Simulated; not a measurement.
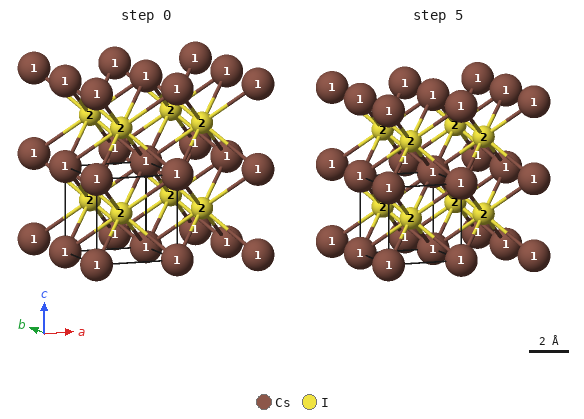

The structure of a crystal of CsI (set up in Pm-3m) before (left) and after (right) a relaxation, at one scale.

The picture is a ball-and-stick view of the cell of the calculation, repeated 2 × 2 × 2 with one cell outlined, seen slightly off an axis.

Case: relaxed at 9 GPa.

Theory: DFT PBEsol, scalar-relativistic, plane waves, PAW.

The input:
```yaml
crystal:
  lattice:
    - [4.5070983244, 0.0, 0.0]
    - [0.0, 4.5070983244, 0.0]
    - [0.0, 0.0, 4.5070983244]
  atoms:
    - { symbol: Cs, position: [0.0, 0.0, 0.0] }
    - { symbol: I, position: [0.5, 0.5, 0.5] }
basis:
  ecutwfc: 420
kpoints:
  mp_grid: { grid: [6, 6, 6] }
hamiltonian:
  xc: pbesol
scf:
  occupations: { method: fixed }
output:
  forces: true
  stress: true
  eigenvalues: true
relax:
  adjacent_minimum: "off"
  f_tol: 0.001
  max_steps: 60
  cell: { stress_tol: 0.02, p_target: 9.0 }
```

Launched with:
```bash
dft run input.yaml --threads 1 --pin off --max-ram 1228MiB --backend cpu --events-out ev --progress --plain --runs-dir out
```

Q: What changed between the two?

A: The energy rises by 250 meV per atom in 4 accepted moves (5 points after the start). With the target pressure of 9 GPa, the enthalpy E + pV changes by −438 meV per atom. All forces vanish by symmetry, so only the cell relaxes. Pressure: 0.00 GPa at the start and 8.99 GPa at the end. The SCF was repeated once at an unchanged geometry on a basis and grid sized afresh for the cell, which shifted the energy by 0.6 meV per atom at most. The atoms keep their places relative to the cell (all moves are under 0.005 Å). Cell: a = b = c 4.507 → 4.063 Å (−9.9 %). Volume −26.8 %. Some distances before and after: Cs1–I2 3.903 → 3.518 Å. The space group stays Pm-3m (No. 221). The run took 16 s on 1 thread of Intel(R) Xeon(R) Platinum 8259CL CPU @ 2.50GHz (Skylake/Cascade Lake), with other jobs on the host, peak memory 0.43 GiB.
